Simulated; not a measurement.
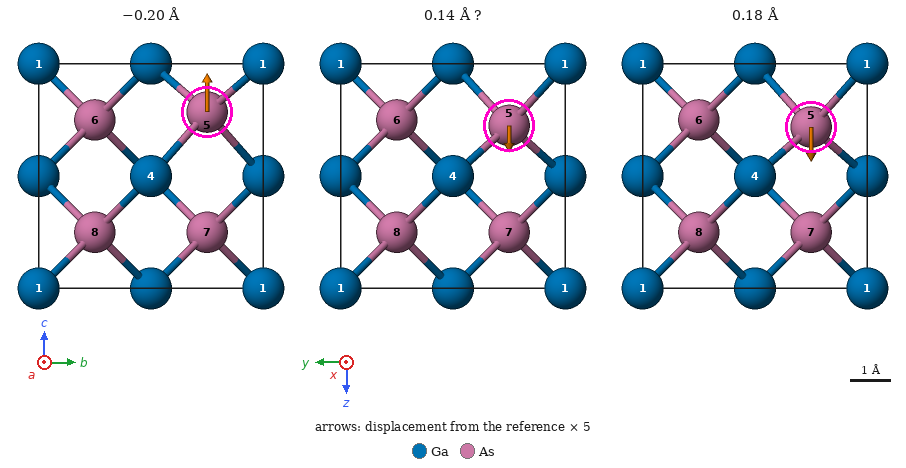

Energy scan for solid GaAs (F-43m), in which an As atom (one in each cell of 8 atoms) is moved along Cartesian [0 0 1], all else fixed. The picture is a ball-and-stick view of the cell of the calculation, seen along the a axis. The ringed atoms are those of the scanned coordinate. Orange arrows: displacements from the reference.

Method: DFT PBE, scalar-relativistic, plane waves, PAW. Set-up: plane-wave cutoff 420 eV; k-point mesh 6 × 6 × 6; occupations gaussian; smearing width 0.03 eV; no spin polarisation. Energies (free energies at the smearing named) are counted from the relaxed crystal.

| displacement (Å) | ΔE (meV/cell) |
| --- | --- |
| −0.20 | 193.7 |
| −0.12 | 70.2 |
| −0.04 | 7.8 |
| 0.00 | 0.0 |
| 0.08 | 31.3 |
| 0.14 | ? |
| 0.16 | 124.4 |
| 0.18 | 157.2 |

Question: One row is withheld. What is its energy?

Answer: A straight line between the two neighbours gives 101.1 meV/cell. A cubic through the four nearest rows (0.00, 0.08, 0.16, 0.18) gives, with Lagrange weights, (−0.0208)(0.0) + (0.1750)(31.3) + (1.3125)(124.4) + (−0.4667)(157.2) = 95.4 meV/cell. The calculation gives 95.4 meV/cell, so the cubic is right to the digits shown and the straight line 5.7 meV/cell too high, as the curve bends upwards here.

The whole profile:

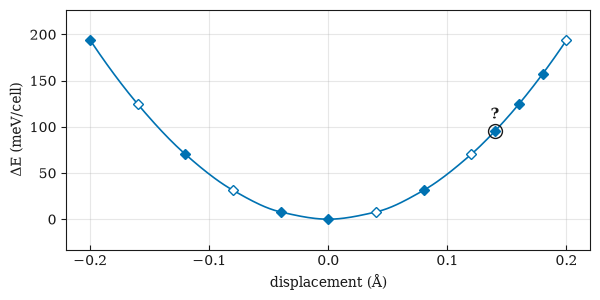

Cost: 8 of the runs behind this (PBE single point; inputs of 8 atoms) took 17 to 45 s of wall time each (median 39 s), on one thread of Intel Xeon Platinum 8375C (Ice Lake). Launch command: `dft run input.yaml --threads 1 --pin off --max-ram 2560MiB --backend cpu --events-out ev --progress --plain --runs-dir out`. The hosts were shared with other jobs. The program was a development build.
